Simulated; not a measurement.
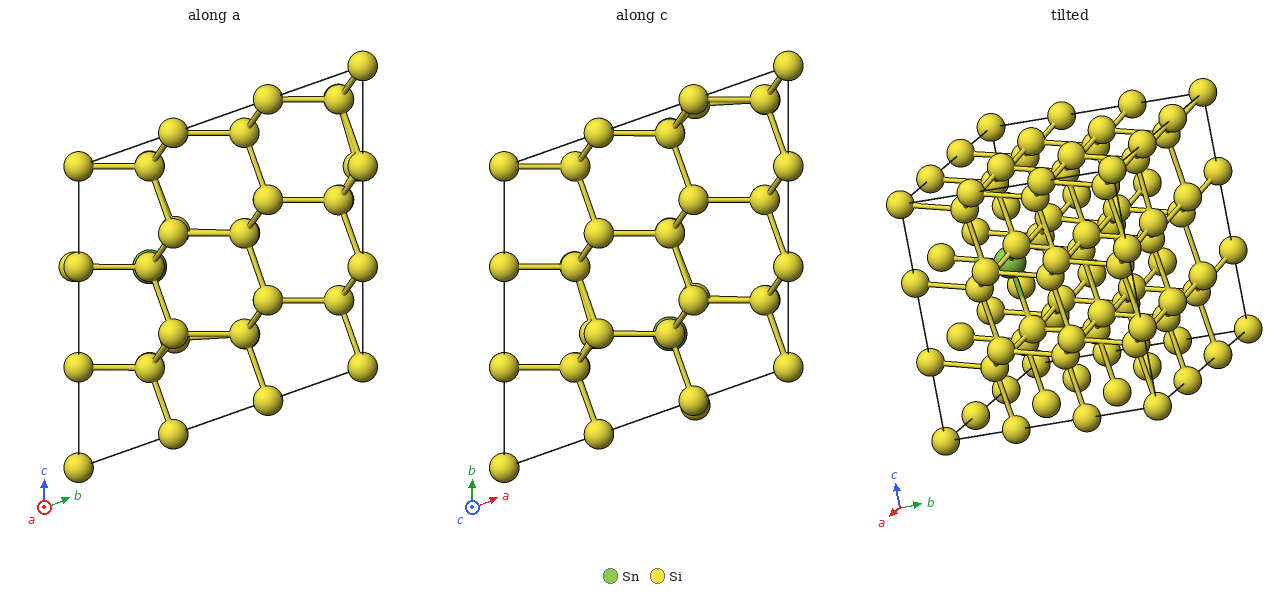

View along the a axis, along the c axis and slightly off an axis, drawn as a ball-and-stick model. Atoms at the boundary of the simulation cell (the box) are drawn once for each face, edge or corner they touch.

Characterise what is shown.

- Chemical formula Si53Sn.
- The atoms follow space group F-43m (No. 216); the Bravais lattice is face-centred cubic.
- Cell content: 53 Si, 1 Sn, that is 1 formula unit.
- Sn bonds to four Si in a tetrahedral arrangement.
- Within bonding distance, the neighbour counts come to Si 4.
- The bonds build a three-dimensional framework.

Its origin is a structure listed in the Materials Project, repeated into a supercell with a point defect put in. The atoms were relaxed in a fixed cell with DFT PBE, scalar-relativistic, plane waves, PAW.

Cost: the PBE relaxation behind this (54 atoms in its input) took 65 s of wall time on 8 threads of AMD EPYC (Zen 3), with a peak memory of 3.4 GiB. The host was shared, so the time is rough. The program was a development build.
